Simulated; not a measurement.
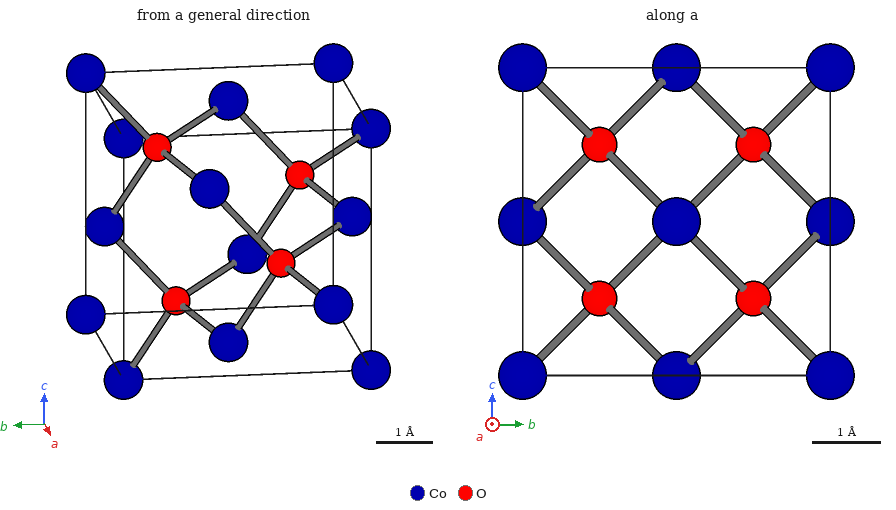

An orthographic ball-and-stick view of the structure, from a general direction and along the a axis. Lines trace the edges of the conventional unit cell.

Sticks mark Co–O up to 2.48 Å (cut-off distances).

Count the atoms and give the formula.

CoO. The cell holds 4 Co, 4 O, counting shared atoms by their share.

To which lattice type does it belong?

Face-centred cubic.

What is the Hermann-Mauguin symbol of the space group?

F-43m (No. 216), with Co on 4a and O on 4c.

What surrounds each O atom?

Four Co in a tetrahedral arrangement at about 2.0 Å.

What is the topology of the bonding, in broad terms?

The bonds build a three-dimensional framework.

Starting structure: a structure listed in the Materials Project. The picture shows the end point of a geometry optimisation with the program, DFT r2SCAN, scalar-relativistic, plane waves, PAW.

Run time: the r2SCAN cell relaxation behind this (2 atoms in its input) took 40 s (wall time) on one thread of Arm Neoverse V2, with a peak memory of 0.46 GiB. The host was shared with other jobs. The program was a development build.
